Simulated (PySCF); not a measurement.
Ta: density-of-states run (part 2 of 3)

Continued. System: Ta (Im-3m, 1 atom in the cell). Method: Kohn-Sham DFT of a periodic cell in Gaussian orbitals, PBE, DZVP-MOLOPT-SR/GTH-PBE, no spin polarisation (PySCF 2.14.0); 12×12×12 k-mesh, fermi-dirac of 0.05 eV. The structure derives from an entry of the Crystallography Open Database.

Geometry of the input (Å; fractional positions):
```
-1.6513  1.6513  1.6513
1.6513  -1.6513  1.6513
1.6513  1.6513  -1.6513
Ta 0.0000  0.0000  0.0000
```

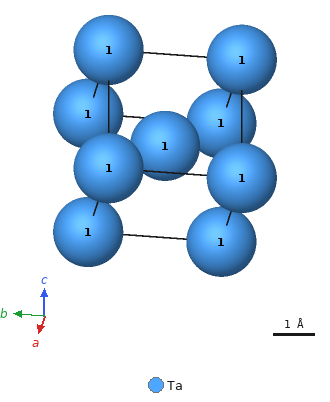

**Figure 1.** The input geometry (spheres-only view of the cell 2 times as large as that of the calculation, set on its symmetry axes, seen at an oblique angle; atoms are numbered from 1 in the order of the input).

The program's output, continued
```
WARN: Occupied band above Fermi level:
k=223, mo_e=[-1.775519 -0.578087 -0.555352 -0.542816  0.548928  0.647811  0.681251
  0.789224  0.896504  0.978189  1.108203  1.255787  1.337467  1.55317
  1.742678  1.841366  1.995545  2.001938  2.137216  2.213492  2.271291
  2.556044  2.623188  3.137592  3.432558  8.753938], mo_occ=[2.       2.       2.       2.       2.       2.       1.182574 0.
 0.       0.       0.       0.       0.       0.       0.       0.
 0.       0.       0.       0.       0.       0.       0.       0.
 0.       0.      ]

WARN: Occupied band above Fermi level:
k=226, mo_e=[-1.775519 -0.578087 -0.555352 -0.542816  0.548928  0.647811  0.681251
  0.789224  0.896504  0.978189  1.108203  1.255787  1.337467  1.55317
  1.742678  1.841366  1.995545  2.001938  2.137216  2.213492  2.271291
  2.556044  2.623188  3.137592  3.432558  8.753938], mo_occ=[2.       2.       2.       2.       2.       2.       1.182574 0.
 0.       0.       0.       0.       0.       0.       0.       0.
 0.       0.       0.       0.       0.       0.       0.       0.
 0.       0.      ]

WARN: Occupied band above Fermi level:
k=234, mo_e=[-1.775519 -0.578087 -0.555352 -0.542816  0.548928  0.647811  0.681251
  0.789224  0.896504  0.978189  1.108203  1.255787  1.337467  1.55317
  1.742678  1.841366  1.995545  2.001938  2.137216  2.213492  2.271291
  2.556044  2.623188  3.137592  3.432558  8.753938], mo_occ=[2.       2.       2.       2.       2.       2.       1.182574 0.
 0.       0.       0.       0.       0.       0.       0.       0.
 0.       0.       0.       0.       0.       0.       0.       0.
 0.       0.      ]

WARN: Occupied band above Fermi level:
k=238, mo_e=[-1.775519 -0.578087 -0.555352 -0.542816  0.548928  0.647811  0.681251
  0.789224  0.896504  0.978189  1.108203  1.255787  1.337467  1.55317
  1.742678  1.841366  1.995545  2.001938  2.137216  2.213492  2.271291
  2.556044  2.623188  3.137592  3.432558  8.753938], mo_occ=[2.       2.       2.       2.       2.       2.       1.182574 0.
 0.       0.       0.       0.       0.       0.       0.       0.
 0.       0.       0.       0.       0.       0.       0.       0.
 0.       0.      ]

WARN: Occupied band above Fermi level:
k=270, mo_e=[-1.775519 -0.578087 -0.555352 -0.542816  0.548928  0.647811  0.681251
  0.789224  0.896504  0.978189  1.108203  1.255787  1.337467  1.55317
  1.742678  1.841366  1.995545  2.001938  2.137216  2.213492  2.271291
  2.556044  2.623188  3.137592  3.432558  8.753938], mo_occ=[2.       2.       2.       2.       2.       2.       1.182574 0.
 0.       0.       0.       0.       0.       0.       0.       0.
 0.       0.       0.       0.       0.       0.       0.       0.
 0.       0.      ]

WARN: Occupied band above Fermi level:
k=271, mo_e=[-1.775519 -0.578087 -0.555352 -0.542816  0.548928  0.647811  0.681251
  0.789224  0.896504  0.978189  1.108203  1.255787  1.337467  1.55317
  1.742678  1.841366  1.995545  2.001938  2.137216  2.213492  2.271291
  2.556044  2.623188  3.137592  3.432558  8.753938], mo_occ=[2.       2.       2.       2.       2.       2.       1.182574 0.
 0.       0.       0.       0.       0.       0.       0.       0.
 0.       0.       0.       0.       0.       0.       0.       0.
 0.       0.      ]

WARN: Occupied band above Fermi level:
k=354, mo_e=[-1.775519 -0.578087 -0.555352 -0.542816  0.548928  0.647811  0.681251
  0.789224  0.896504  0.978189  1.108203  1.255787  1.337467  1.55317
  1.742678  1.841366  1.995545  2.001938  2.137216  2.213492  2.271291
  2.556044  2.623188  3.137592  3.432558  8.753938], mo_occ=[2.       2.       2.       2.       2.       2.       1.182574 0.
 0.       0.       0.       0.       0.       0.       0.       0.
 0.       0.       0.       0.       0.       0.       0.       0.
 0.       0.      ]

WARN: Occupied band above Fermi level:
k=359, mo_e=[-1.775519 -0.578087 -0.555352 -0.542816  0.548928  0.647811  0.681251
  0.789224  0.896504  0.978189  1.108203  1.255787  1.337467  1.55317
  1.742678  1.841366  1.995545  2.001938  2.137216  2.213492  2.271291
  2.556044  2.623188  3.137592  3.432558  8.753938], mo_occ=[2.       2.       2.       2.       2.       2.       1.182574 0.
 0.       0.       0.       0.       0.       0.       0.       0.
 0.       0.       0.       0.       0.       0.       0.       0.
 0.       0.      ]

WARN: Occupied band above Fermi level:
k=365, mo_e=[-1.775519 -0.578087 -0.555352 -0.542816  0.548928  0.647811  0.681251
  0.789224  0.896504  0.978189  1.108203  1.255787  1.337467  1.55317
  1.742678  1.841366  1.995545  2.001938  2.137216  2.213492  2.271291
  2.556044  2.623188  3.137592  3.432558  8.753938], mo_occ=[2.       2.       2.       2.       2.       2.       1.182574 0.
 0.       0.       0.       0.       0.       0.       0.       0.
 0.       0.       0.       0.       0.       0.       0.       0.
 0.       0.      ]

WARN: Occupied band above Fermi level:
k=371, mo_e=[-1.775519 -0.578087 -0.555352 -0.542816  0.548928  0.647811  0.681251
  0.789224  0.896504  0.978189  1.108203  1.255787  1.337467  1.55317
  1.742678  1.841366  1.995545  2.001938  2.137216  2.213492  2.271291
  2.556044  2.623188  3.137592  3.432558  8.753938], mo_occ=[2.       2.       2.       2.       2.       2.       1.182574 0.
 0.       0.       0.       0.       0.       0.       0.       0.
 0.       0.       0.       0.       0.       0.       0.       0.
 0.       0.      ]

WARN: Occupied band above Fermi level:
k=425, mo_e=[-1.775519 -0.578087 -0.555352 -0.542816  0.548928  0.647811  0.681251
  0.789224  0.896504  0.978189  1.108203  1.255787  1.337467  1.55317
  1.742678  1.841366  1.995545  2.001938  2.137216  2.213492  2.271291
  2.556044  2.623188  3.137592  3.432558  8.753938], mo_occ=[2.       2.       2.       2.       2.       2.       1.182574 0.
 0.       0.       0.       0.       0.       0.       0.       0.
 0.       0.       0.       0.       0.       0.       0.       0.
 0.       0.      ]

WARN: Occupied band above Fermi level:
k=426, mo_e=[-1.775519 -0.578087 -0.555352 -0.542816  0.548928  0.647811  0.681251
  0.789224  0.896504  0.978189  1.108203  1.255787  1.337467  1.55317
  1.742678  1.841366  1.995545  2.001938  2.137216  2.213492  2.271291
  2.556044  2.623188  3.137592  3.432558  8.753938], mo_occ=[2.       2.       2.       2.       2.       2.       1.182574 0.
 0.       0.       0.       0.       0.       0.       0.       0.
 0.       0.       0.       0.       0.       0.       0.       0.
 0.       0.      ]

WARN: Occupied band above Fermi level:
k=750, mo_e=[-1.775519 -0.578087 -0.555352 -0.542816  0.548928  0.647811  0.681251
  0.789224  0.896504  0.978189  1.108203  1.255787  1.337467  1.55317
  1.742678  1.841366  1.995545  2.001938  2.137216  2.213492  2.271291
  2.556044  2.623188  3.137592  3.432558  8.753938], mo_occ=[2.       2.       2.       2.       2.       2.       1.182574 0.
 0.       0.       0.       0.       0.       0.       0.       0.
 0.       0.       0.       0.       0.       0.       0.       0.
 0.       0.      ]

WARN: Occupied band above Fermi level:
k=755, mo_e=[-1.775519 -0.578087 -0.555352 -0.542816  0.548928  0.647811  0.681251
  0.789224  0.896504  0.978189  1.108203  1.255787  1.337467  1.55317
  1.742678  1.841366  1.995545  2.001938  2.137216  2.213492  2.271291
  2.556044  2.623188  3.137592  3.432558  8.753938], mo_occ=[2.       2.       2.       2.       2.       2.       1.182574 0.
 0.       0.       0.       0.       0.       0.       0.       0.
 0.       0.       0.       0.       0.       0.       0.       0.
 0.       0.      ]

WARN: Occupied band above Fermi level:
k=794, mo_e=[-1.775519 -0.578087 -0.555352 -0.542816  0.548928  0.647811  0.681251
  0.789224  0.896504  0.978189  1.108203  1.255787  1.337467  1.55317
  1.742678  1.841366  1.995545  2.001938  2.137216  2.213492  2.271291
  2.556044  2.623188  3.137592  3.432558  8.753938], mo_occ=[2.       2.       2.       2.       2.       2.       1.182574 0.
 0.       0.       0.       0.       0.       0.       0.       0.
 0.       0.       0.       0.       0.       0.       0.       0.
 0.       0.      ]

WARN: Occupied band above Fermi level:
k=803, mo_e=[-1.775519 -0.578087 -0.555352 -0.542816  0.548928  0.647811  0.681251
  0.789224  0.896504  0.978189  1.108203  1.255787  1.337467  1.55317
  1.742678  1.841366  1.995545  2.001938  2.137216  2.213492  2.271291
  2.556044  2.623188  3.137592  3.432558  8.753938], mo_occ=[2.       2.       2.       2.       2.       2.       1.182574 0.
 0.       0.       0.       0.       0.       0.       0.       0.
 0.       0.       0.       0.       0.       0.       0.       0.
 0.       0.      ]

WARN: Occupied band above Fermi level:
k=854, mo_e=[-1.775519 -0.578087 -0.555352 -0.542816  0.548928  0.647811  0.681251
  0.789224  0.896504  0.978189  1.108203  1.255787  1.337467  1.55317
  1.742678  1.841366  1.995545  2.001938  2.137216  2.213492  2.271291
  2.556044  2.623188  3.137592  3.432558  8.753938], mo_occ=[2.       2.       2.       2.       2.       2.       1.182574 0.
 0.       0.       0.       0.       0.       0.       0.       0.
 0.       0.       0.       0.       0.       0.       0.       0.
 0.       0.      ]

WARN: Occupied band above Fermi level:
k=858, mo_e=[-1.775519 -0.578087 -0.555352 -0.542816  0.548928  0.647811  0.681251
  0.789224  0.896504  0.978189  1.108203  1.255787  1.337467  1.55317
  1.742678  1.841366  1.995545  2.001938  2.137216  2.213492  2.271291
  2.556044  2.623188  3.137592  3.432558  8.753938], mo_occ=[2.       2.       2.       2.       2.       2.       1.182574 0.
 0.       0.       0.       0.       0.       0.       0.       0.
 0.       0.       0.       0.       0.       0.       0.       0.
 0.       0.      ]

WARN: Occupied band above Fermi level:
k=883, mo_e=[-1.775519 -0.578087 -0.555352 -0.542816  0.548928  0.647811  0.681251
  0.789224  0.896504  0.978189  1.108203  1.255787  1.337467  1.55317
  1.742678  1.841366  1.995545  2.001938  2.137216  2.213492  2.271291
  2.556044  2.623188  3.137592  3.432558  8.753938], mo_occ=[2.       2.       2.       2.       2.       2.       1.182574 0.
 0.       0.       0.       0.       0.       0.       0.       0.
 0.       0.       0.       0.       0.       0.       0.       0.
 0.       0.      ]

WARN: Occupied band above Fermi level:
k=886, mo_e=[-1.775519 -0.578087 -0.555352 -0.542816  0.548928  0.647811  0.681251
  0.789224  0.896504  0.978189  1.108203  1.255787  1.337467  1.55317
  1.742678  1.841366  1.995545  2.001938  2.137216  2.213492  2.271291
  2.556044  2.623188  3.137592  3.432558  8.753938], mo_occ=[2.       2.       2.       2.       2.       2.       1.182574 0.
 0.       0.       0.       0.       0.       0.       0.       0.
 0.       0.       0.       0.       0.       0.       0.       0.
 0.       0.      ]

WARN: Occupied band above Fermi level:
k=893, mo_e=[-1.775519 -0.578087 -0.555352 -0.542816  0.548928  0.647811  0.681251
  0.789224  0.896504  0.978189  1.108203  1.255787  1.337467  1.55317
  1.742678  1.841366  1.995545  2.001938  2.137216  2.213492  2.271291
  2.556044  2.623188  3.137592  3.432558  8.753938], mo_occ=[2.       2.       2.       2.       2.       2.       1.182574 0.
 0.       0.       0.       0.       0.       0.       0.       0.
 0.       0.       0.       0.       0.       0.       0.       0.
 0.       0.      ]

WARN: Occupied band above Fermi level:
k=899, mo_e=[-1.775519 -0.578087 -0.555352 -0.542816  0.548928  0.647811  0.681251
  0.789224  0.896504  0.978189  1.108203  1.255787  1.337467  1.55317
  1.742678  1.841366  1.995545  2.001938  2.137216  2.213492  2.271291
  2.556044  2.623188  3.137592  3.432558  8.753938], mo_occ=[2.       2.       2.       2.       2.       2.       1.182574 0.
 0.       0.       0.       0.       0.       0.       0.       0.
 0.       0.       0.       0.       0.       0.       0.       0.
 0.       0.      ]

WARN: Occupied band above Fermi level:
k=926, mo_e=[-1.775519 -0.578087 -0.555352 -0.542816  0.548928  0.647811  0.681251
  0.789224  0.896504  0.978189  1.108203  1.255787  1.337467  1.55317
  1.742678  1.841366  1.995545  2.001938  2.137216  2.213492  2.271291
  2.556044  2.623188  3.137592  3.432558  8.753938], mo_occ=[2.       2.       2.       2.       2.       2.       1.182574 0.
 0.       0.       0.       0.       0.       0.       0.       0.
 0.       0.       0.       0.       0.       0.       0.       0.
 0.       0.      ]

WARN: Occupied band above Fermi level:
k=935, mo_e=[-1.775519 -0.578087 -0.555352 -0.542816  0.548928  0.647811  0.681251
  0.789224  0.896504  0.978189  1.108203  1.255787  1.337467  1.55317
  1.742678  1.841366  1.995545  2.001938  2.137216  2.213492  2.271291
  2.556044  2.623188  3.137592  3.432558  8.753938], mo_occ=[2.       2.       2.       2.       2.       2.       1.182574 0.
 0.       0.       0.       0.       0.       0.       0.       0.
 0.       0.       0.       0.       0.       0.       0.       0.
 0.       0.      ]

WARN: Occupied band above Fermi level:
k=949, mo_e=[-1.775519 -0.578087 -0.555352 -0.542816  0.548928  0.647811  0.681251
  0.789224  0.896504  0.978189  1.108203  1.255787  1.337467  1.55317
  1.742678  1.841366  1.995545  2.001938  2.137216  2.213492  2.271291
  2.556044  2.623188  3.137592  3.432558  8.753938], mo_occ=[2.       2.       2.       2.       2.       2.       1.182574 0.
 0.       0.       0.       0.       0.       0.       0.       0.
 0.       0.       0.       0.       0.       0.       0.       0.
 0.       0.      ]

WARN: Occupied band above Fermi level:
k=958, mo_e=[-1.775519 -0.578087 -0.555352 -0.542816  0.548928  0.647811  0.681251
  0.789224  0.896504  0.978189  1.108203  1.255787  1.337467  1.55317
  1.742678  1.841366  1.995545  2.001938  2.137216  2.213492  2.271291
  2.556044  2.623188  3.137592  3.432558  8.753938], mo_occ=[2.       2.       2.       2.       2.       2.       1.182574 0.
 0.       0.       0.       0.       0.       0.       0.       0.
 0.       0.       0.       0.       0.       0.       0.       0.
 0.       0.      ]

WARN: Occupied band above Fermi level:
k=985, mo_e=[-1.775519 -0.578087 -0.555352 -0.542816  0.548928  0.647811  0.681251
  0.789224  0.896504  0.978189  1.108203  1.255787  1.337467  1.55317
  1.742678  1.841366  1.995545  2.001938  2.137216  2.213492  2.271291
  2.556044  2.623188  3.137592  3.432558  8.753938], mo_occ=[2.       2.       2.       2.       2.       2.       1.182574 0.
 0.       0.       0.       0.       0.       0.       0.       0.
 0.       0.       0.       0.       0.       0.       0.       0.
 0.       0.      ]

WARN: Occupied band above Fermi level:
k=991, mo_e=[-1.775519 -0.578087 -0.555352 -0.542816  0.548928  0.647811  0.681251
  0.789224  0.896504  0.978189  1.108203  1.255787  1.337467  1.55317
  1.742678  1.841366  1.995545  2.001938  2.137216  2.213492  2.271291
  2.556044  2.623188  3.137592  3.432558  8.753938], mo_occ=[2.       2.       2.       2.       2.       2.       1.182574 0.
 0.       0.       0.       0.       0.       0.       0.       0.
 0.       0.       0.       0.       0.       0.       0.       0.
 0.       0.      ]

WARN: Occupied band above Fermi level:
k=998, mo_e=[-1.775519 -0.578087 -0.555352 -0.542816  0.548928  0.647811  0.681251
  0.789224  0.896504  0.978189  1.108203  1.255787  1.337467  1.55317
  1.742678  1.841366  1.995545  2.001938  2.137216  2.213492  2.271291
  2.556044  2.623188  3.137592  3.432558  8.753938], mo_occ=[2.       2.       2.       2.       2.       2.       1.182574 0.
 0.       0.       0.       0.       0.       0.       0.       0.
 0.       0.       0.       0.       0.       0.       0.       0.
 0.       0.      ]

WARN: Occupied band above Fermi level:
k=1001, mo_e=[-1.775519 -0.578087 -0.555352 -0.542816  0.548928  0.647811  0.681251
  0.789224  0.896504  0.978189  1.108203  1.255787  1.337467  1.55317
  1.742678  1.841366  1.995545  2.001938  2.137216  2.213492  2.271291
  2.556044  2.623188  3.137592  3.432558  8.753938], mo_occ=[2.       2.       2.       2.       2.       2.       1.182574 0.
 0.       0.       0.       0.       0.       0.       0.       0.
 0.       0.       0.       0.       0.       0.       0.       0.
 0.       0.      ]

WARN: Occupied band above Fermi level:
k=1026, mo_e=[-1.775519 -0.578087 -0.555352 -0.542816  0.548928  0.647811  0.681251
  0.789224  0.896504  0.978189  1.108203  1.255787  1.337467  1.55317
  1.742678  1.841366  1.995545  2.001938  2.137216  2.213492  2.271291
  2.556044  2.623188  3.137592  3.432558  8.753938], mo_occ=[2.       2.       2.       2.       2.       2.       1.182574 0.
 0.       0.       0.       0.       0.       0.       0.       0.
 0.       0.       0.       0.       0.       0.       0.       0.
 0.       0.      ]
```

Timing: the PySCF run behind this needed 4.1 min on 4 threads of Intel Xeon Platinum 8259CL (Skylake/Cascade Lake). The host was shared with other jobs.
